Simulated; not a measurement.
**Geometry relaxation, with input and output: C$_{9}$H (part 1 of 3)**

- system: C$_{9}$H (slab, 10 atoms in the cell)
- method: DFT PBE+D3(BJ), scalar-relativistic, plane waves, PAW, no spin polarisation

The structure derives from a Materials Project entry. The input holds or restrains some coordinates. It belongs to a series of runs on one base structure; here: CH put at a top C site.

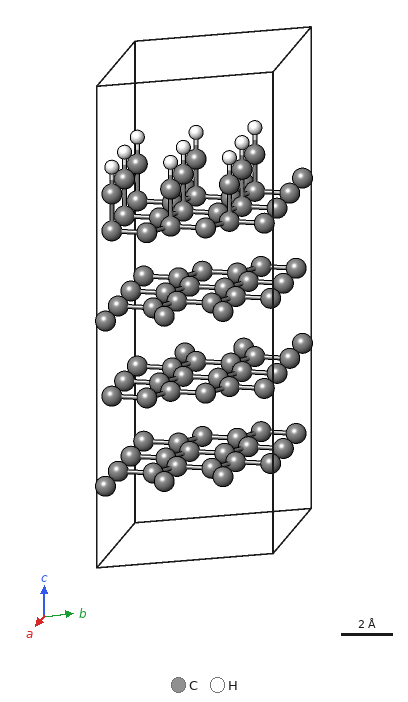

**Figure 1.** The structure as given in the input (ball-and-stick view of the 3 × 3 repeat of the cell, with the vacuum cut short, seen slightly off an axis). An atom can appear more than once, as a periodic image.

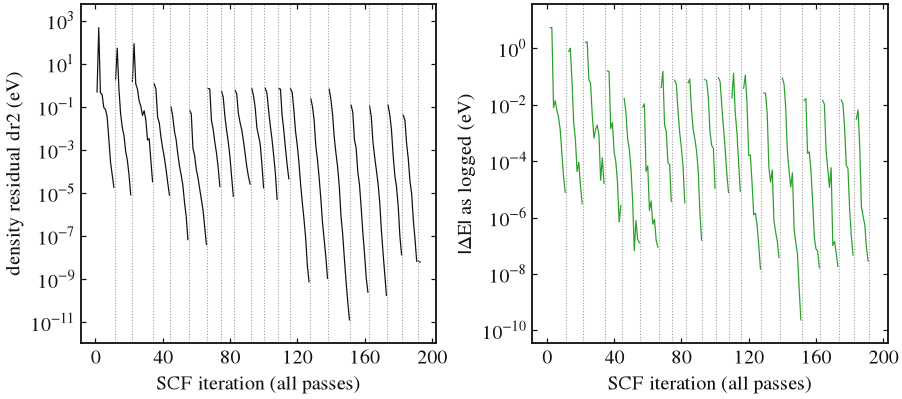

**Figure 2.** Convergence of the self-consistent field: density residual dr2 and size of the energy change against the SCF iteration. The dotted lines part the SCF passes of the relaxation: geometry steps, rejected trials and re-solves on a re-selected basis. The 20 passes take 2 to 13 iterations each, 193 in all.

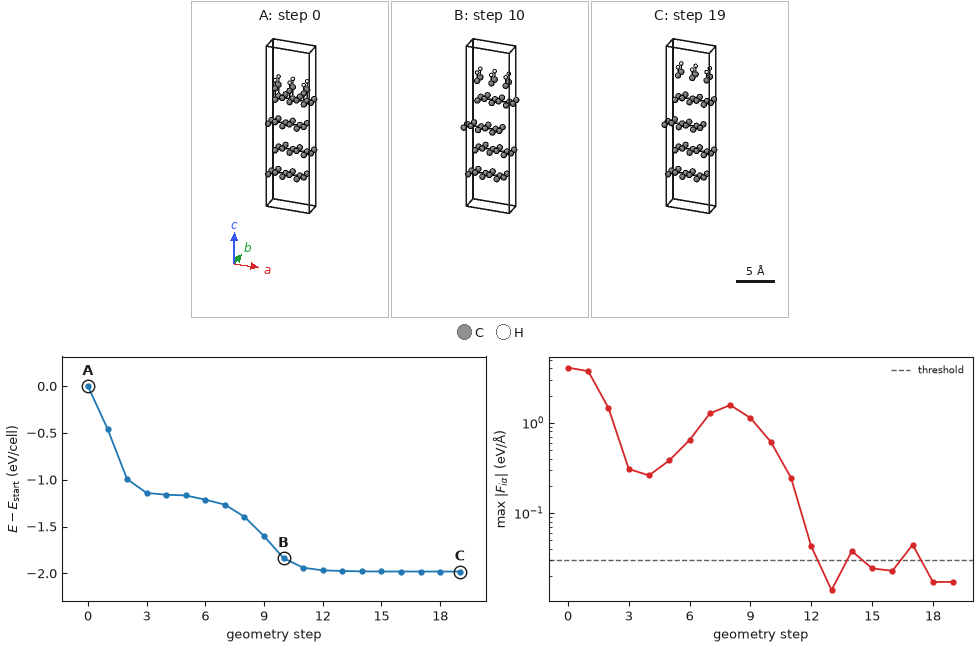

**Figure 3.** Frames of the restrained relaxation (ball-and-stick view of the 3 × 2 repeat of the cell, with the vacuum cut short, seen slightly off an axis) above the curves, on which the letters mark them (the first geometry is step 0 here and step 1 in the log).

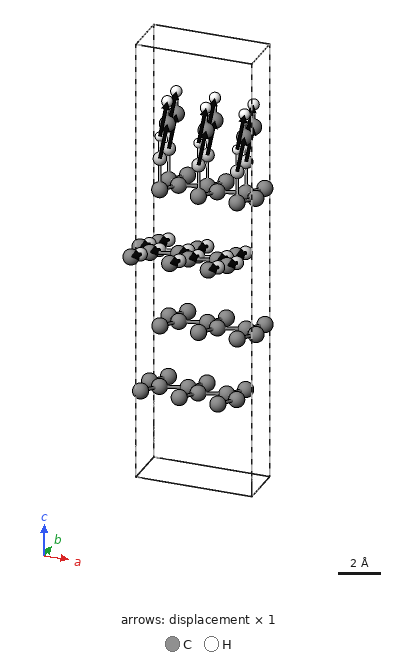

**Figure 4.** Start (faint) and end (solid) with the displacements as black arrows, at true length (ball-and-stick view of the 3 × 2 repeat of the cell, with the vacuum cut short, seen slightly off an axis). The energy falls by 1.981 eV per cell of the calculation in 19 geometry steps. The largest force component goes from 4.1 to 0.017 eV/Å. H10 moves most: 1.76 Å. Largest moves by element: H 1.76 Å, C 1.74 Å. The lattice vectors keep their values. Among the contacts that change: C7–C9 1.520 → 3.236 Å, C9–H10 1.100 → 1.123 Å. Near contacts open: C7–C9 (1.52 → 3.24 Å). (Atoms are counted from 1 in the order of the input.)

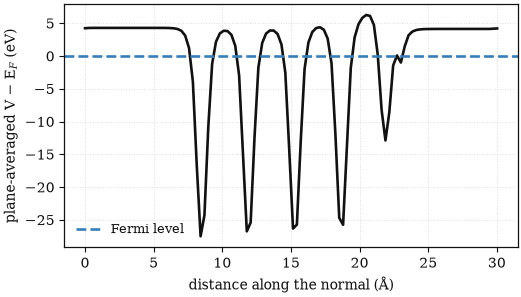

**Figure 5.** Plane average of the electrostatic potential energy of an electron across the cell, from the Fermi level. The vacuum level lies 4.13 eV above the Fermi level on the upper side and 4.29 eV on the lower.

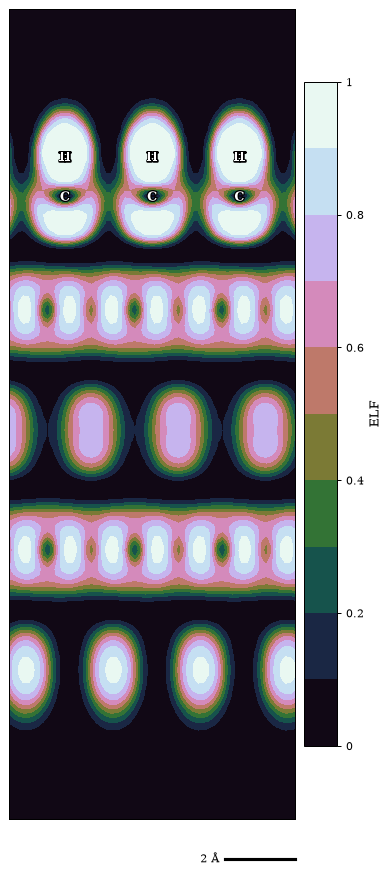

**Figure 6.** ELF on the (100) plane of the calculation cell, a cut from vacuum to vacuum. The section cuts through C and H sites. C–H (1.12 Å): the ELF is about 1 at the midpoint; a covalent bond by its length. The plotted fields are those of the smooth pseudo-waves, so they aren't physical inside the PAW spheres.

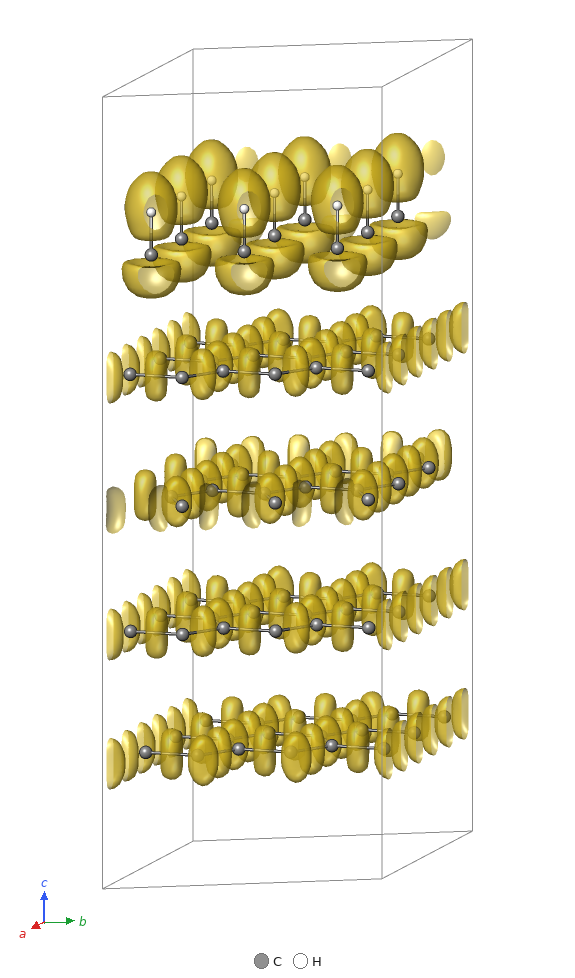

**Figure 7.** Isosurface of the ELF at 0.8 (yellow), seen at an oblique angle. Only the valence region is drawn (cores and ρ < 0.01 e/Å³ removed). Sticks mark near contacts. Values along some short contacts: C–H (1.12 Å): the ELF is about 1 at the midpoint; a covalent bond by its length.

These pictures come from the run below.

## Input
```yaml
crystal:
  lattice:
    - [2.4655379958, 0.0, 0.0]
    - [-1.2327689979, 2.1341461202, 0.0]
    - [0.0, 0.0, 30.2985170553]
  atoms:
    - { symbol: C, position: [0.0833101793, 0.1666203587, 0.2805417831] }
    - { symbol: C, position: [0.4166898206, 0.8333796413, 0.2805417831] }
    - { symbol: C, position: [0.5833101794, 0.1666203587, 0.3927430896] }
    - { symbol: C, position: [0.9166898206, 0.8333796413, 0.3927430896] }
    - { symbol: C, position: [0.0833101793, 0.1666203587, 0.5049416718] }
    - { symbol: C, position: [0.4166898206, 0.8333796413, 0.5049416718] }
    - { symbol: C, position: [0.5833101794, 0.1666203587, 0.6171429784] }
    - { symbol: C, position: [0.9166898206, 0.8333796413, 0.6171429784] }
    - { symbol: C, position: [0.5833101794, 0.1666203587, 0.6673104502] }
    - { symbol: H, position: [0.5833101794, 0.1666203587, 0.7036158574] }
basis:
  ecutwfc: 420
kpoints:
  mp_grid: { grid: [12, 12, 1] }
hamiltonian:
  xc: pbe
  dispersion: d3bj
scf:
  occupations: { method: gaussian, width: 0.1 }
output:
  forces: true
  eigenvalues: true
  write_density: true
  write_potential: true
  elf: true
  volumetric_format: npy
relax:
  adjacent_minimum: "off"
  f_tol: 0.03
  max_steps: 70
  constraints: [{ sites: [0, 1, 2, 3] }]
efield:
  axis: 3
  dipole_correction: true
  ramp_width: 0.04
```

Run as:
```bash
dft run input.yaml --threads 2 --pin off --max-ram 5120MiB --backend cpu --events-out ev --progress --plain --runs-dir out
```

## Log
```
Engine: dft, x86_64-unknown-linux-gnu
Pseudopotentials: kind: paw
Pseudopotential: C, paw, valence charge 4, recommended cutoff 420 eV (normal), C.paw
Pseudopotential: H, paw, valence charge 1, recommended cutoff 420 eV (normal), H.paw
Functional definition: PBE
  parameter kappa = 0.804
  parameter beta = 0.06672455060314922
  exchange = pbe_x(kappa = kappa, mu = beta*pi^2/3)
  correlation = pbe_c(beta = beta)
Crystal: 10 atoms, lattice volume = 159.425 Å³
Basis set: ecut = 420 eV, 2999 PW (Γ), exchange–correlation on 36×36×432 points (8 copies of the dense FFT grid, shifted against one another)
Bands: 29, of which v1, the nominal top of the filled ones, is band 19 counted from 1 (18 counted from 0)
Symmetry: 2 space group operations
Space group: Cm (ITA 8), of the structure as read, at distance tolerance 5.4e-5 Å
k-points: 43 of 144 (time reversal used)
Non-local potential: C, projectors of the file, l = 0: 2, l = 1: 2, l = 2: 1
Non-local potential: H, projectors of the file, l = 0: 2, l = 1: 1
PAW form: soft (Blöchl's): semilocal exchange-correlation on the pseudo side does not see the compensation charge
PAW one-centre angular grid: C, 110 points (default); XC on 64 Gauss nodes
PAW one-centre angular grid: H, 110 points (default); XC on 64 Gauss nodes
Initial density: superposition of atomic densities (neutral atoms: chi_scale 0, normalization atom), corrected by the library's trained network
Initial wavefunctions: pseudopotential atomic-orbital guess
Functional: x = pbe(κ = 0.804, μ = 0.2195149727645171), c = pbe(β = 0.06672455060314922)
SCF iter   1: F=—  HF=-2269.288516 eV  |F-HF|=—  |Δ(HF+E_count)|=         —  Δρ=7.32e-3  dr2=4.85e-1  ethr=1.77e-3  p=0.035 e·Å  D=3.95e-2 V/Å  ΔV_dip=-1.20 eV  dr2_dipole=2.05e-1  V_vac-E_F(+/−)=2.52/3.71 eV  ⟨swp⟩=7.9  Hψ=7239  notcnv=0  defer=27
efield: sawtooth ramp at fractional position 0.9721 (placed from the atoms, in the widest stretch of the axis that holds none; the zero of the levels goes with the place), width 0.0400; the density the first Hamiltonian is built on has a dipole p = 0.035 e·Å; the dipole correction subtracts the counter field D = 3.95e-2 V/Å, which shifts the + side's vacuum level by -1.20 eV against the − side's; the planar-averaged density in the ramp window peaks in size at 1.3e-5 e/Å³
preconditioner: auto → LDOS  [metal: Δε(μ)=0.114 eV  Ē_g=14.875 eV  σ=0.100 eV  W_gap=0.47  n_scr=20 (ndim 8)  ℏωp=17.9 eV  f_vac=0.485  D(μ)=1.30/eV (n_scr^D=10)  β→1.0]
SCF iter   2: F=—  HF=-2274.683739 eV  |F-HF|=—  |Δ(HF+E_count)|=    5.40e0  Δρ=7.88e-2  dr2=4.67e2  ethr=1.31e-3  p=0.233 e·Å  D=2.65e-1 V/Å  ΔV_dip=-8.02 eV  dr2_dipole=3.09e2  V_vac-E_F(+/−)=1.53/9.54 eV  ⟨swp⟩=3.8  Hψ=2533  notcnv=1  defer=193  recentre
SCF iter   3: F=—  HF=-2269.283273 eV  |F-HF|=—  |Δ(HF+E_count)|=    5.40e0  Δρ=6.33e-3  dr2=4.38e-1  ethr=1.31e-3  p=0.032 e·Å  D=3.67e-2 V/Å  ΔV_dip=-1.11 eV  dr2_dipole=1.97e-1  V_vac-E_F(+/−)=2.62/3.73 eV  ⟨swp⟩=2.9  Hψ=2383  notcnv=0  defer=102
SCF iter   4: F=—  HF=-2269.275291 eV  |F-HF|=—  |Δ(HF+E_count)|=   7.98e-3  Δρ=5.24e-3  dr2=3.75e-1  ethr=1.18e-3  p=0.027 e·Å  D=3.10e-2 V/Å  ΔV_dip=-0.94 eV  dr2_dipole=1.90e-1  V_vac-E_F(+/−)=2.74/3.68 eV  ⟨swp⟩=1.1  Hψ=1599  notcnv=0  defer=113
SCF iter   5: F=—  HF=-2269.261347 eV  |F-HF|=—  |Δ(HF+E_count)|=   1.39e-2  Δρ=2.15e-3  dr2=9.21e-2  ethr=1.01e-3  p=0.020 e·Å  D=2.24e-2 V/Å  ΔV_dip=-0.68 eV  dr2_dipole=5.54e-2  V_vac-E_F(+/−)=3.08/3.76 eV  ⟨swp⟩=1.8  Hψ=1617  notcnv=0  defer=148
SCF iter   6: F=—  HF=-2269.255121 eV  |F-HF|=—  |Δ(HF+E_count)|=   6.23e-3  Δρ=1.46e-3  dr2=7.46e-2  ethr=2.49e-4  p=0.023 e·Å  D=2.64e-2 V/Å  ΔV_dip=-0.80 eV  dr2_dipole=4.85e-2  V_vac-E_F(+/−)=3.18/3.98 eV  ⟨swp⟩=1.4  Hψ=1256  notcnv=0  defer=151
SCF iter   7: F=—  HF=-2269.251570 eV  |F-HF|=—  |Δ(HF+E_count)|=   3.55e-3  Δρ=8.60e-4  dr2=3.44e-2  ethr=2.02e-4  p=0.025 e·Å  D=2.89e-2 V/Å  ΔV_dip=-0.88 eV  dr2_dipole=2.35e-2  V_vac-E_F(+/−)=3.25/4.13 eV  ⟨swp⟩=1.4  Hψ=1395  notcnv=0  defer=151
SCF iter   8: F=—  HF=-2269.250333 eV  |F-HF|=—  |Δ(HF+E_count)|=   1.24e-3  Δρ=4.70e-4  dr2=3.27e-3  ethr=9.30e-5  p=0.029 e·Å  D=3.30e-2 V/Å  ΔV_dip=-1.00 eV  dr2_dipole=1.14e-3  V_vac-E_F(+/−)=3.26/4.26 eV  ⟨swp⟩=1.4  Hψ=1299  notcnv=0  defer=150
SCF iter   9: F=—  HF=-2269.250152 eV  |F-HF|=—  |Δ(HF+E_count)|=   1.80e-4  Δρ=1.76e-4  dr2=2.77e-4  ethr=8.85e-6  p=0.029 e·Å  D=3.28e-2 V/Å  ΔV_dip=-0.99 eV  dr2_dipole=5.94e-6  V_vac-E_F(+/−)=3.26/4.25 eV  ⟨swp⟩=1.7  Hψ=1346  notcnv=0  defer=153
SCF iter  10: F=—  HF=-2269.250127 eV  |F-HF|=—  |Δ(HF+E_count)|=   2.51e-5  Δρ=8.03e-5  dr2=7.15e-5  ethr=7.49e-7  p=0.030 e·Å  D=3.38e-2 V/Å  ΔV_dip=-1.03 eV  dr2_dipole=2.08e-5  V_vac-E_F(+/−)=3.25/4.28 eV  ⟨swp⟩=2.3  Hψ=1446  notcnv=0  defer=153
SCF iter  11: F=-2269.250097 eV  HF=-2269.250120 eV  |F-HF|=2.22e-5  |Δ(HF+E_count)|=   7.82e-6  Δρ=3.54e-5  dr2=1.81e-5  ethr=6.08e-8  p=0.030 e·Å  D=3.37e-2 V/Å  ΔV_dip=-1.02 eV  dr2_dipole=6.24e-6  V_vac-E_F(+/−)=3.26/4.27 eV  ⟨swp⟩=22.3  Hψ=12671  notcnv=0
WARN: dispersion: an atom stands within reach of a switch of its C6 between two reference coordination numbers of its element: through that C6 alone, e_disp changes by 0.025 eV or more while the distances to its neighbours run over a stretch of 0.05 Å that contains this geometry (sites counted from 0 in the run's list of atoms or, in a supercell that it derives, in that cell's: here a list of 10) — site 8 (C): coordination number 3.368 (about 3.02 to 3.71 with every neighbour 0.05 Å farther or nearer), switch near 3.492 between the references 2.999 (weight 0.73) and 3.984 (weight 0.27), e_disp changing by some 0.03 eV. This is how the published method behaves, and the energy and the forces stay consistent. Where you compare this geometry's total energy with another's, compare their components.e_disp too, and, where the geometries are yours to choose, keep both on one side of the switch, which a site's coordination number tells: a relaxation that ends in reach of it can search the other side under relax.adjacent_minimum: search, except where no move that the cell, the constraints and the symmetry allow carries the atom there
SCF 1 converged in 11 iterations: F = -2269.250097 eV  dr2 = 1.81e-5
  greatest PAW one-centre occupation: 0.683 electrons in one spin orbital (limit 2), on the C atom at site 8 (counted from 0), in its partial waves of l = 0
relax step   1: F+E_penalty+E_count = -2269.25009732 eV  Δ(F+E_penalty+E_count) = +0.000e0 eV  max|allowed force component| = 4.077e0 eV/Å  Δτ_max = 0.0000 Å  (11 SCF iters, dr2 threshold 2.25e-5 eV, accepted)
Initial density: handed on by an earlier stage of this run
Initial wavefunctions: those handed on with the density
SCF iter   1: F=—  HF=-2270.011522 eV  |F-HF|=—  |Δ(HF+E_count)|=         —  Δρ=2.68e-2  dr2=1.78e0  ethr=3.10e-3  p=0.030 e·Å  D=3.37e-2 V/Å  ΔV_dip=-1.02 eV  dr2_dipole=6.55e-2  V_vac-E_F(+/−)=3.69/4.71 eV  ⟨swp⟩=4.3  Hψ=4831  notcnv=0  defer=107
efield: sawtooth ramp at fractional position 0.9721 (handed on by an earlier solve), width 0.0400; the density the first Hamiltonian is built on has a dipole p = 0.030 e·Å; the dipole correction subtracts the counter field D = 3.37e-2 V/Å, which shifts the + side's vacuum level by -1.02 eV against the − side's; the planar-averaged density in the ramp window peaks in size at 1.9e-6 e/Å³
preconditioner: auto → LDOS  [metal: Δε(μ)=0.096 eV  Ē_g=14.798 eV  σ=0.100 eV  W_gap=0.47  n_scr=20 (ndim 8)  ℏωp=17.9 eV  f_vac=0.486  D(μ)=1.80/eV (n_scr^D=12)  β→1.0]
SCF iter   2: F=—  HF=-2270.780823 eV  |F-HF|=—  |Δ(HF+E_count)|=   7.69e-1  Δρ=2.96e-2  dr2=5.21e1  ethr=3.10e-3  p=-0.063 e·Å  D=-7.19e-2 V/Å  ΔV_dip=2.18 eV  dr2_dipole=3.18e1  V_vac-E_F(+/−)=4.09/1.91 eV  ⟨swp⟩=3.4  Hψ=2620  notcnv=0  defer=188  recentre
SCF iter   3: F=—  HF=-2269.772054 eV  |F-HF|=—  |Δ(HF+E_count)|=    1.01e0  Δρ=1.48e-2  dr2=6.52e-1  ethr=3.10e-3  p=0.035 e·Å  D=3.97e-2 V/Å  ΔV_dip=-1.20 eV  dr2_dipole=6.80e-2  V_vac-E_F(+/−)=3.61/4.81 eV  ⟨swp⟩=2.7  Hψ=2456  notcnv=0  defer=150
SCF iter   4: F=—  HF=-2269.708164 eV  |F-HF|=—  |Δ(HF+E_count)|=   6.39e-2  Δρ=3.25e-3  dr2=4.81e-2  ethr=1.76e-3  p=0.026 e·Å  D=2.90e-2 V/Å  ΔV_dip=-0.88 eV  dr2_dipole=5.27e-4  V_vac-E_F(+/−)=3.50/4.37 eV  ⟨swp⟩=2.2  Hψ=1777  notcnv=0  defer=173
SCF iter   5: F=—  HF=-2269.705984 eV  |F-HF|=—  |Δ(HF+E_count)|=   2.18e-3  Δρ=1.50e-3  dr2=1.09e-2  ethr=1.30e-4  p=0.024 e·Å  D=2.69e-2 V/Å  ΔV_dip=-0.81 eV  dr2_dipole=2.30e-3  V_vac-E_F(+/−)=3.45/4.27 eV  ⟨swp⟩=2.3  Hψ=1536  notcnv=0  defer=181
SCF iter   6: F=—  HF=-2269.705395 eV  |F-HF|=—  |Δ(HF+E_count)|=   5.89e-4  Δρ=8.43e-4  dr2=4.66e-3  ethr=2.95e-5  p=0.024 e·Å  D=2.72e-2 V/Å  ΔV_dip=-0.82 eV  dr2_dipole=1.68e-3  V_vac-E_F(+/−)=3.44/4.26 eV  ⟨swp⟩=1.2  Hψ=1146  notcnv=0  defer=181
SCF iter   7: F=—  HF=-2269.705352 eV  |F-HF|=—  |Δ(HF+E_count)|=   4.29e-5  Δρ=3.71e-4  dr2=8.59e-4  ethr=1.26e-5  p=0.024 e·Å  D=2.75e-2 V/Å  ΔV_dip=-0.83 eV  dr2_dipole=3.58e-4  V_vac-E_F(+/−)=3.42/4.25 eV  ⟨swp⟩=2.0  Hψ=1339  notcnv=0  defer=181
SCF iter   8: F=—  HF=-2269.705261 eV  |F-HF|=—  |Δ(HF+E_count)|=   9.13e-5  Δρ=1.36e-4  dr2=3.34e-4  ethr=2.32e-6  p=0.025 e·Å  D=2.84e-2 V/Å  ΔV_dip=-0.86 eV  dr2_dipole=1.85e-4  V_vac-E_F(+/−)=3.41/4.27 eV  ⟨swp⟩=2.1  Hψ=1653  notcnv=0  defer=181
SCF iter   9: F=-2269.705130 eV  HF=-2269.705247 eV  |F-HF|=1.17e-4  |Δ(HF+E_count)|=   1.41e-5  Δρ=6.66e-5  dr2=6.99e-5  ethr=2.70e-7  p=0.025 e·Å  D=2.84e-2 V/Å  ΔV_dip=-0.86 eV  dr2_dipole=5.17e-5  V_vac-E_F(+/−)=3.41/4.27 eV  ⟨swp⟩=23.0  Hψ=13478  notcnv=0
SCF iter  10: F=-2269.705237 eV  HF=-2269.705244 eV  |F-HF|=7.09e-6  |Δ(HF+E_count)|=   3.13e-6  Δρ=3.64e-5  dr2=8.29e-6  ethr=1.89e-7  p=0.025 e·Å  D=2.88e-2 V/Å  ΔV_dip=-0.87 eV  dr2_dipole=2.72e-7  V_vac-E_F(+/−)=3.41/4.28 eV  ⟨swp⟩=15.5  Hψ=10835  notcnv=0
SCF 2 converged in 10 iterations: F = -2269.705237 eV  dr2 = 8.29e-6
  greatest PAW one-centre occupation: 0.686 electrons in one spin orbital (limit 2), on the C atom at site 8 (counted from 0), in its partial waves of l = 0
relax step   2: F+E_penalty+E_count = -2269.70523680 eV  Δ(F+E_penalty+E_count) = -4.551e-1 eV  max|allowed force component| = 3.722e0 eV/Å  Δτ_max = 0.1835 Å  (10 SCF iters, dr2 threshold 1.00e-4 eV, accepted)
[... from here on the SCF iterations and repeated set-up lines of each step are left out, up to the last step ...]
SCF 3 converged in 13 iterations: F = -2270.243583 eV  dr2 = 3.34e-5
relax step   3: F+E_penalty+E_count = -2270.24358311 eV  Δ(F+E_penalty+E_count) = -5.383e-1 eV  max|allowed force component| = 1.455e0 eV/Å  Δτ_max = 0.1953 Å  (13 SCF iters, dr2 threshold 1.00e-4 eV, accepted)
SCF 4 converged in 10 iterations: F = -2270.390790 eV  dr2 = 8.06e-6
```

Cost: the PBE+D3(BJ) relaxation behind this (10 atoms in its input) took 4.1 min of wall time on 2 threads of Intel Xeon Platinum 8259CL (Skylake/Cascade Lake), with a peak memory of 0.62 GiB. The host was shared, so the time is rough. The program was a development build.
